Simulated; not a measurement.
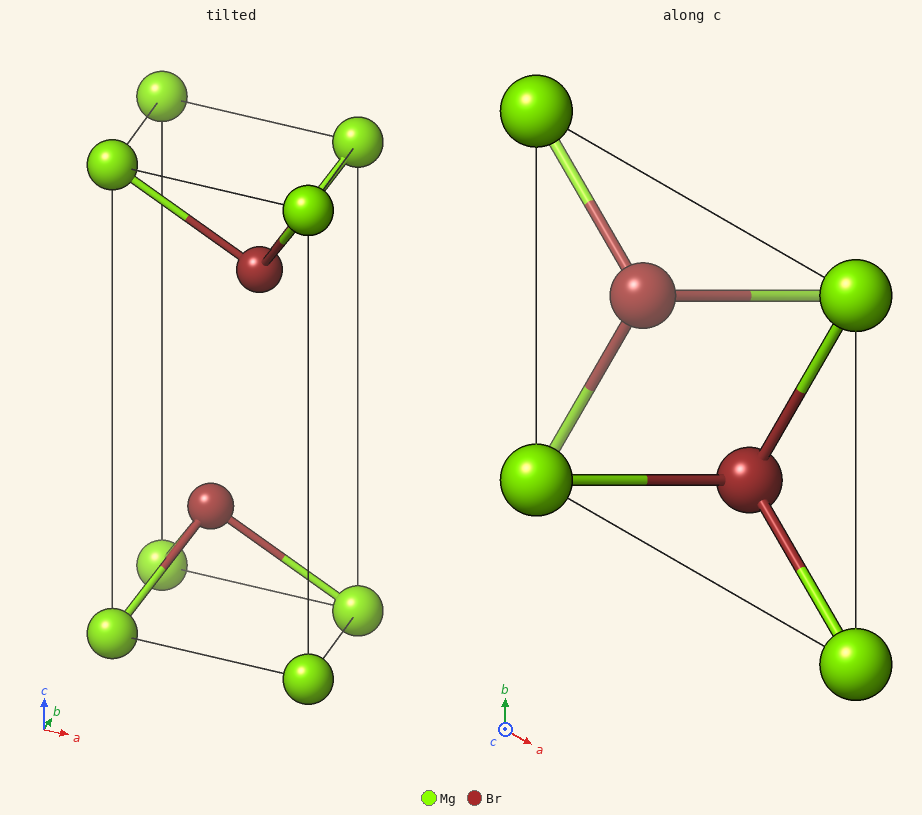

The image is a ball-and-stick drawing of a crystal, viewed slightly off an axis and along the c axis. Atoms at the boundary of the conventional unit cell (the box) are drawn once for each face, edge or corner they touch. Cell: a = 3.88 Å, b = 3.88 Å, c = 7.28 Å, α = 90.00°, β = 90.00°, γ = 120.00°.

Provenance: a structure as deposited in the Crystallography Open Database. Earlier steps of the study, as a rule a relaxation of our own, may have changed the cell and positions, so they can lie some per cent off the listed ones. It went into a calculation with the program.

> What structure is drawn here?

The compound is MgBr$_{2}$. The lattice is primitive hexagonal and the space group P-3m1 (No. 164). The structure is of the kind named cadmium iodide (CdI₂, 1T) type. In the cell are 1 Mg, 2 Br, which makes 1 formula unit. The coordination shell of Mg holds six Br in an octahedral arrangement at about 2.7 Å. Each Br is bonded to three Mg in a trigonal pyramidal arrangement at about 2.7 Å. The contacts within bonding distance build MgBr2 layers parallel to (001).

Level of theory and settings: DFT PBE, scalar-relativistic, plane waves, PAW, a cutoff energy of 420 eV, k-points on a 10×10×6 grid, Gaussian smearing of 0.05 eV, no spin polarisation.

> What is the band gap, if any?

An insulator at this level, with a gap of 4.47 eV, direct.

> How are the electrons shared out in a Bader analysis?

Mg +1.67 e; Br -0.84 e.

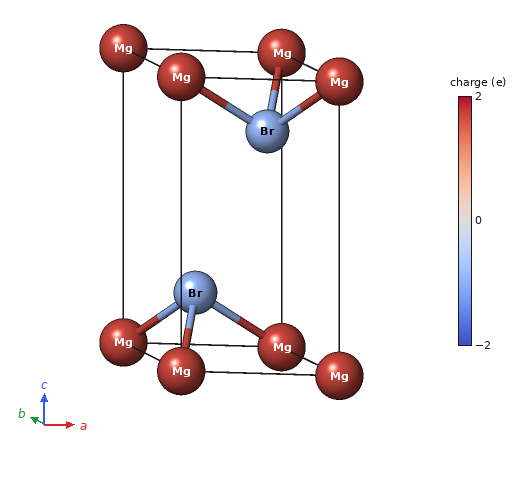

The atoms coloured by those charges. The run's cell of 3 atoms is drawn.

> Does this geometry sit at a stationary point of the energy?

Yes. All forces vanish to within 0.01 eV/Å. The pressure is 0.0 GPa, close to zero.

Run time: the PBE single point behind this (3 atoms in its input) needed 23 s (wall time) on 2 threads of Arm Neoverse V2, with a peak memory of 0.51 GiB. Launch command: `dft run input.yaml --threads 2 --pin off --max-ram 2662MiB --backend cpu --events-out ev --progress --plain --runs-dir out`. The host was shared with other jobs. The program was a development build.
